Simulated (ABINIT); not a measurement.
## Geometry relaxation of AlCo (part 3 of 3)

AlCo (Pm-3m, 2 atoms in the cell); Kohn-Sham DFT of a periodic cell, PW91, DFT+U, unnamed-code PAW PBE default generated set, frozen core, spin-polarised (ABINIT 10.8.3); cutoff 435.38 eV, 7×7×7 k-mesh, fermi-dirac of 0.05 eV, collinear spins. The structure derives from a Materials Project entry.

Geometry of the input (Å; fractional positions):
```
2.8194  0.0000  0.0000
0.0000  2.8194  0.0000
0.0000  0.0000  2.8194
Co 0.5000  0.5000  0.5000
Al 0.0000  0.0000  0.0000
```

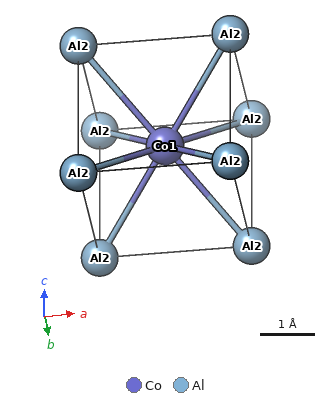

Fig. 1: The geometry at step 2 of the log (ball-and-stick view of the cell of the calculation, seen at an oblique angle; atoms are numbered from 1 in the order of the input).

## What the program printed, continued
```
 == Occupation matrix for correlated orbitals:

 Occupation matrix for spin  1
     0.88765    0.00000    0.00000    0.00000    0.00000
     0.00000    0.88765    0.00000    0.00000    0.00000
     0.00000    0.00000    0.62222    0.00000    0.00000
     0.00000    0.00000    0.00000    0.88765    0.00000
     0.00000    0.00000    0.00000    0.00000    0.62222

 Occupation matrix for spin  2
     0.89094    0.00000    0.00000    0.00000    0.00000
     0.00000    0.89094    0.00000    0.00000    0.00000
     0.00000    0.00000    0.57696    0.00000    0.00000
     0.00000    0.00000    0.00000    0.89094    0.00000
     0.00000    0.00000    0.00000    0.00000    0.57696

---OUTPUT-----------------------------------------------------------------------

 Cartesian coordinates (xcart) [bohr]
  2.69431117888700E+00  2.69431117888700E+00  2.69431117888700E+00
  0.00000000000000E+00  0.00000000000000E+00  0.00000000000000E+00
 Reduced coordinates (xred)
  5.00000000000000E-01  5.00000000000000E-01  5.00000000000000E-01
  0.00000000000000E+00  0.00000000000000E+00  0.00000000000000E+00
 Cartesian forces (fcart) [Ha/bohr]; max,rms= 0.00000E+00 0.00000E+00 (free atoms)
 -0.00000000000000E+00 -0.00000000000000E+00 -0.00000000000000E+00
 -0.00000000000000E+00 -0.00000000000000E+00 -0.00000000000000E+00
 Gradient of E wrt nuclear positions in reduced coordinates (gred)
  0.00000000000000E+00  0.00000000000000E+00  0.00000000000000E+00
  0.00000000000000E+00  0.00000000000000E+00  0.00000000000000E+00
 Scale of Primitive Cell (acell) [bohr]
  5.38862235777400E+00  5.38862235777400E+00  5.38862235777401E+00
 Real space primitive translations (rprimd) [bohr]
  5.38862235777400E+00  0.00000000000000E+00  0.00000000000000E+00
  0.00000000000000E+00  5.38862235777400E+00  0.00000000000000E+00
  0.00000000000000E+00  0.00000000000000E+00  5.38862235777401E+00
 Unitary Cell Volume (ucvol) [Bohr^3]=  1.56470779487256E+02
 Angles (23,13,12)= [degrees]
  9.00000000000000E+01  9.00000000000000E+01  9.00000000000000E+01
 Lengths [Bohr]
  5.38862235777400E+00  5.38862235777400E+00  5.38862235777401E+00
 Stress tensor in cartesian coordinates (strten) [Ha/bohr^3]
 -3.66912512146655E-06  0.00000000000000E+00  0.00000000000000E+00
  0.00000000000000E+00 -3.66912512145268E-06  0.00000000000000E+00
  0.00000000000000E+00  0.00000000000000E+00 -3.66912512151860E-06
 Total energy (etotal) [Ha]= -1.48681085296421E+02

 Difference of energy with previous step (new-old):
           Absolute (Ha)=-9.64880E-05
           Relative     =-6.48959E-07

--- Iteration: ( 4/50) Internal Cycle: (1/1)
--------------------------------------------------------------------------------

---SELF-CONSISTENT-FIELD CONVERGENCE--------------------------------------------

--- !BeginCycle
iteration_state: {dtset: 1, itime: 4, icycle: 1, }
solver: {iscf: 17, nstep: 80, nline: 4, wfoptalg: 10, }
tolerances: {tolvrs: 1.00E-10, }
...

     iter   Etot(hartree)      deltaE(h)  residm     nres2   difmagsph maxmagsph
 ETOT  1  -148.68116479656    -1.487E+02 1.497E-06 8.206E-02 6.089E-02 6.089E-02
 ETOT  2  -148.68174785140    -5.831E-04 1.911E-05 7.513E-01 5.577E-03 6.647E-02
 ETOT  3  -148.68107772946     6.701E-04 1.103E-04 3.468E-03 2.157E-03 6.431E-02
 ETOT  4  -148.68108848671    -1.076E-05 7.456E-06 3.572E-03 1.319E-04 6.444E-02
 ETOT  5  -148.68108552199     2.965E-06 4.157E-07 1.191E-04 2.239E-04 6.422E-02
 ETOT  6  -148.68108548698     3.501E-08 1.305E-07 2.948E-05 5.880E-05 6.428E-02
 ETOT  7  -148.68108546473     2.225E-08 1.876E-08 4.384E-07 3.802E-05 6.430E-02
 ETOT  8  -148.68108546770    -2.969E-09 4.157E-09 1.996E-06 5.816E-05 6.436E-02
 ETOT  9  -148.68108546641     1.290E-09 1.332E-09 4.419E-07 1.159E-04 6.448E-02
 ETOT 10  -148.68108546622     1.833E-10 4.633E-10 8.868E-08 1.159E-05 6.446E-02
 ETOT 11  -148.68108546620     2.584E-11 2.841E-10 4.786E-08 7.931E-07 6.447E-02
 ETOT 12  -148.68108546616     3.780E-11 1.419E-10 6.445E-09 2.620E-06 6.446E-02
 ETOT 13  -148.68108546616     4.036E-12 1.691E-10 1.263E-11 2.275E-07 6.446E-02

 At SCF step   13       nres2   =  1.26E-11 < tolvrs=  1.00E-10 =>converged.

 Cartesian components of stress tensor (hartree/bohr^3)
  sigma(1 1)= -3.61878800E-08  sigma(3 2)=  0.00000000E+00
  sigma(2 2)= -3.61878800E-08  sigma(3 1)=  0.00000000E+00
  sigma(3 3)= -3.61878799E-08  sigma(2 1)=  0.00000000E+00

--- !ResultsGS
iteration_state: {dtset: 1, itime: 4, icycle: 1, }
comment   : Summary of ground state results
lattice_vectors:
- [  5.3896743,   0.0000000,   0.0000000, ]
- [  0.0000000,   5.3896743,   0.0000000, ]
- [  0.0000000,   0.0000000,   5.3896743, ]
lattice_lengths: [   5.38967,    5.38967,    5.38967, ]
lattice_angles: [ 90.000,  90.000,  90.000, ] # degrees, (23, 13, 12)
lattice_volume:   1.5656243E+02
convergence: {deltae:  4.036E-12, res2:  1.263E-11, residm:  1.691E-10, diffor: null, }
etotal    :  -1.48681085E+02
entropy   :   0.00000000E+00
fermie    :   3.22857374E-01
cartesian_stress_tensor: # hartree/bohr^3
- [ -3.61878800E-08,   0.00000000E+00,   0.00000000E+00, ]
- [  0.00000000E+00,  -3.61878800E-08,   0.00000000E+00, ]
- [  0.00000000E+00,   0.00000000E+00,  -3.61878799E-08, ]
pressure_GPa:   1.0647E-03
xred      :
- [  5.0000E-01,   5.0000E-01,   5.0000E-01, Co]
- [  0.0000E+00,   0.0000E+00,   0.0000E+00, Al]
cartesian_forces: # hartree/bohr
- [ -0.00000000E+00,  -0.00000000E+00,  -0.00000000E+00, ]
- [ -0.00000000E+00,  -0.00000000E+00,  -0.00000000E+00, ]
force_length_stats: {min:   0.00000000E+00, max:   0.00000000E+00, mean:   0.00000000E+00, }
...

 Integrated electronic and magnetization densities in atomic spheres:
 ------------------------------------------------------------------------------------------------------------
 Radius=ratsph(iatom), smearing ratsm=  0.0000. Diff(up-dn)=approximate z local magnetic moment.
    Atom    Radius    up_density   dn_density  Total(up+dn)  Diff(up-dn)
    1 Co   2.62861     8.668371     8.603908     17.272279     0.064463
    2 Al   2.63806     1.329338     1.348069      2.677406    -0.018731
 ------------------------------------------------------------------------------------------------------------
  Sum:                 9.997709     9.951977     19.949685     0.045732
 Total magnetization (from the atomic spheres):                0.045732
 Total magnetization (exact up - dn):                          0.044019

 ---------- DFT+U DATA ---------------------------------------------------

 ====== For Atom     1, occupations for correlated orbitals. lpawu =   2

 Atom   1. Occ. for lpawu and for spin  1 =   3.90717
 Atom   1. Occ. for lpawu and for spin  2 =   3.82643
 => On atom   1,  local Mag. for lpawu is       -0.080736

 == Occupation matrix for correlated orbitals:

 Occupation matrix for spin  1
     0.88762    0.00000    0.00000    0.00000    0.00000
     0.00000    0.88762    0.00000    0.00000    0.00000
     0.00000    0.00000    0.62216    0.00000    0.00000
     0.00000    0.00000    0.00000    0.88762    0.00000
     0.00000    0.00000    0.00000    0.00000    0.62216

 Occupation matrix for spin  2
     0.89092    0.00000    0.00000    0.00000    0.00000
     0.00000    0.89092    0.00000    0.00000    0.00000
     0.00000    0.00000    0.57684    0.00000    0.00000
     0.00000    0.00000    0.00000    0.89092    0.00000
     0.00000    0.00000    0.00000    0.00000    0.57684

---OUTPUT-----------------------------------------------------------------------

 Cartesian coordinates (xcart) [bohr]
  2.69483714248215E+00  2.69483714248215E+00  2.69483714248215E+00
  0.00000000000000E+00  0.00000000000000E+00  0.00000000000000E+00
 Reduced coordinates (xred)
  5.00000000000000E-01  5.00000000000000E-01  5.00000000000000E-01
  0.00000000000000E+00  0.00000000000000E+00  0.00000000000000E+00
 Cartesian forces (fcart) [Ha/bohr]; max,rms= 0.00000E+00 0.00000E+00 (free atoms)
 -0.00000000000000E+00 -0.00000000000000E+00 -0.00000000000000E+00
 -0.00000000000000E+00 -0.00000000000000E+00 -0.00000000000000E+00
 Gradient of E wrt nuclear positions in reduced coordinates (gred)
  0.00000000000000E+00  0.00000000000000E+00  0.00000000000000E+00
  0.00000000000000E+00  0.00000000000000E+00  0.00000000000000E+00
 Scale of Primitive Cell (acell) [bohr]
  5.38967428496430E+00  5.38967428496430E+00  5.38967428496430E+00
 Real space primitive translations (rprimd) [bohr]
  5.38967428496430E+00  0.00000000000000E+00  0.00000000000000E+00
  0.00000000000000E+00  5.38967428496430E+00  0.00000000000000E+00
  0.00000000000000E+00  0.00000000000000E+00  5.38967428496430E+00
 Unitary Cell Volume (ucvol) [Bohr^3]=  1.56562432598080E+02
 Angles (23,13,12)= [degrees]
  9.00000000000000E+01  9.00000000000000E+01  9.00000000000000E+01
 Lengths [Bohr]
  5.38967428496430E+00  5.38967428496430E+00  5.38967428496430E+00
 Stress tensor in cartesian coordinates (strten) [Ha/bohr^3]
 -3.61878799565174E-08  0.00000000000000E+00  0.00000000000000E+00
  0.00000000000000E+00 -3.61878799669257E-08  0.00000000000000E+00
  0.00000000000000E+00  0.00000000000000E+00 -3.61878799148840E-08
 Total energy (etotal) [Ha]= -1.48681085466157E+02

 Difference of energy with previous step (new-old):
           Absolute (Ha)=-1.69736E-07
           Relative     =-1.14161E-09

 At Broyd/MD step   4, gradients are converged :
  max grad (force/stress) = 3.6188E-06 < tolmxf= 2.0000E-05 ha/bohr (free atoms)

================================================================================

 ----iterations are completed or convergence reached----

 Mean square residual over all n,k,spin=   70.184E-14; max=  16.907E-11
 reduced coordinates (array xred) for    2 atoms
       0.500000000000      0.500000000000      0.500000000000
       0.000000000000      0.000000000000      0.000000000000
 rms dE/dt=  0.0000E+00; max dE/dt=  0.0000E+00; dE/dt below (all hartree)
    1       0.000000000000      0.000000000000      0.000000000000
    2       0.000000000000      0.000000000000      0.000000000000

 cartesian coordinates (angstrom) at end:
    1      1.42604640192907     1.42604640192907     1.42604640192907
    2      0.00000000000000     0.00000000000000     0.00000000000000

 cartesian forces (hartree/bohr) at end:
    1     -0.00000000000000    -0.00000000000000    -0.00000000000000
    2     -0.00000000000000    -0.00000000000000    -0.00000000000000
 frms,max,avg= 0.0000000E+00 0.0000000E+00   0.000E+00  0.000E+00  0.000E+00 h/b

 cartesian forces (eV/Angstrom) at end:
    1     -0.00000000000000    -0.00000000000000    -0.00000000000000
    2     -0.00000000000000    -0.00000000000000    -0.00000000000000
 frms,max,avg= 0.0000000E+00 0.0000000E+00   0.000E+00  0.000E+00  0.000E+00 e/A
 length scales=  5.389674284964  5.389674284964  5.389674284964 bohr
              =  2.852092803858  2.852092803858  2.852092803858 angstroms
 Fermi (or HOMO) energy (hartree) =   0.32286   Average Vxc (hartree)=  -0.44429
 Magnetization (Bohr magneton)=  4.40188747E-02
 Total spin up =  1.00220094E+01   Total spin down =  9.97799056E+00
 Eigenvalues (hartree) for nkpt=  20  k points, SPIN UP:
 kpt#   1, nband= 15, wtk=  0.00292, kpt=  0.0000  0.0000  0.0000 (reduced coord)
  -3.18332   -1.83567   -1.83567   -1.83567   -0.09808    0.21606    0.21606    0.24835
   0.24835    0.24835    0.52647    0.52647    0.52647    0.63567    0.63567
      occupation numbers for kpt#   1
   1.00000    1.00000    1.00000    1.00000    1.00000    1.00000    1.00000    1.00000
   1.00000    1.00000    0.00000    0.00000    0.00000    0.00000    0.00000
 prteigrs : prtvol=0 or 1, do not print more k-points.

 Eigenvalues (hartree) for nkpt=  20  k points, SPIN DOWN:
 kpt#   1, nband= 15, wtk=  0.00292, kpt=  0.0000  0.0000  0.0000 (reduced coord)
  -3.17974   -1.83218   -1.83218   -1.83218   -0.09902    0.22444    0.22444    0.24606
   0.24606    0.24606    0.52560    0.52560    0.52560    0.63818    0.63818
      occupation numbers for kpt#   1
   1.00000    1.00000    1.00000    1.00000    1.00000    1.00000    1.00000    1.00000
   1.00000    1.00000    0.00000    0.00000    0.00000    0.00000    0.00000
 prteigrs : prtvol=0 or 1, do not print more k-points.

--- !EnergyTerms
iteration_state     : {dtset: 1, itime: 4, icycle: 1, }
comment             : Components of total free energy in Hartree
kinetic             :  1.77331000833076E+01
hartree             :  5.82144615300895E+01
xc                  : -7.41466532497937E+00
Ewald energy        : -8.60267308188780E+01
psp_core            :  4.43279687887870E+00
local_psp           : -1.39332814508889E+02
PAW spherical_terms :  3.71293228500623E+00
internal            : -1.48680919875465E+02
'-kT*entropy'       : -1.66736307429754E-04
total_energy        : -1.48681086611772E+02
total_energy_eV     : -4.04581847526509E+03
...

--- !EnergyTermsDC
iteration_state     : {dtset: 1, itime: 4, icycle: 1, }
comment             : '"Double-counting" decomposition of free energy'
band_energy         : -1.50869658085235E+01
Ewald energy        : -8.60267308188780E+01
psp_core            :  4.43279687887870E+00
xc_dc               : -5.68914126701480E+01
PAW spherical_terms :  4.89139368882113E+00
internal            : -1.48680918729850E+02
'-kT*entropy'       : -1.66736307429754E-04
total_energy_dc     : -1.48681085466157E+02
total_energy_dc_eV  : -4.04581844409131E+03
...

--- !EnergyTermsWithPAWCore
iteration_state     : {dtset: 1, itime: 4, icycle: 1, }
comment             : 'Components of total free energy, including PAW core contributions'
Total energy        : -1.62545986523877E+03
Total energy DC     : -1.62545986409315E+03
Total energy (eV)   : -4.42310162203523E+04
Total energy DC (eV): -4.42310161891786E+04
...

 Cartesian components of stress tensor (hartree/bohr^3)
  sigma(1 1)= -3.61878800E-08  sigma(3 2)=  0.00000000E+00
  sigma(2 2)= -3.61878800E-08  sigma(3 1)=  0.00000000E+00
  sigma(3 3)= -3.61878799E-08  sigma(2 1)=  0.00000000E+00

-Cartesian components of stress tensor (GPa)         [Pressure=  1.0647E-03 GPa]
- sigma(1 1)= -1.06468419E-03  sigma(3 2)=  0.00000000E+00
- sigma(2 2)= -1.06468419E-03  sigma(3 1)=  0.00000000E+00
- sigma(3 3)= -1.06468419E-03  sigma(2 1)=  0.00000000E+00

== END DATASET(S) ==============================================================
================================================================================

 -outvars: echo values of variables after computation  --------
            acell      5.3896742850E+00  5.3896742850E+00  5.3896742850E+00 Bohr
           etotal     -1.4868108547E+02
            fcart     -0.0000000000E+00 -0.0000000000E+00 -0.0000000000E+00
                      -0.0000000000E+00 -0.0000000000E+00 -0.0000000000E+00
           strten     -3.6187879957E-08 -3.6187879967E-08 -3.6187879915E-08
                       0.0000000000E+00  0.0000000000E+00  0.0000000000E+00
           xangst      1.4260464019E+00  1.4260464019E+00  1.4260464019E+00
                       0.0000000000E+00  0.0000000000E+00  0.0000000000E+00
             xred      5.0000000000E-01  5.0000000000E-01  5.0000000000E-01
                       0.0000000000E+00  0.0000000000E+00  0.0000000000E+00
 Calculation completed.
```

## Trajectory as extended XYZ (Å, eV, eV/Å), 4 frames, from step=0 to step=3
```
2
Lattice="2.8194 0.0000 0.0000 0.0000 2.8194 0.0000 0.0000 0.0000 2.8194" Properties=species:S:1:pos:R:3:forces:R:3 step=0 energy=-4045.80237
Co    1.4097    1.4097    1.4097    0.0000   0.0000   0.0000
Al    0.0000    0.0000    0.0000    0.0000   0.0000   0.0000
2
Lattice="2.8387 0.0000 0.0000 0.0000 2.8387 0.0000 0.0000 0.0000 2.8387" Properties=species:S:1:pos:R:3:forces:R:3 step=1 energy=-4045.81581
Co    1.4194    1.4194    1.4194    0.0000   0.0000   0.0000
Al    0.0000    0.0000    0.0000    0.0000   0.0000   0.0000
2
Lattice="2.8515 0.0000 0.0000 0.0000 2.8515 0.0000 0.0000 0.0000 2.8515" Properties=species:S:1:pos:R:3:forces:R:3 step=2 energy=-4045.81844
Co    1.4258    1.4258    1.4258    0.0000   0.0000   0.0000
Al    0.0000    0.0000    0.0000    0.0000   0.0000   0.0000
2
Lattice="2.8521 0.0000 0.0000 0.0000 2.8521 0.0000 0.0000 0.0000 2.8521" Properties=species:S:1:pos:R:3:forces:R:3 step=3 energy=-4045.81844
Co    1.4260    1.4260    1.4260    0.0000   0.0000   0.0000
Al    0.0000    0.0000    0.0000    0.0000   0.0000   0.0000
```

## Results in brief

- outcome: converged
- space group (tolerance 0.01 Å): Pm-3m (221)
- electrons treated: 20
- free energy: −4045.8184 eV
- Fermi energy: 8.785 eV
- gap on the k-point mesh: none (metallic)
- net moment of the cell: 0.04 μB
- pressure: 0.00 GPa
- final volume: 23.20 Å³
- largest force (length of the vector) at the end: under 0.001 eV/Å
- final cell: a = 2.852 Å, b = 2.852 Å, c = 2.852 Å, α = 90.00°, β = 90.00°, γ = 90.00°
- hardware: 1 thread of Intel Xeon (Granite Rapids), 32 GiB of memory available, shared host
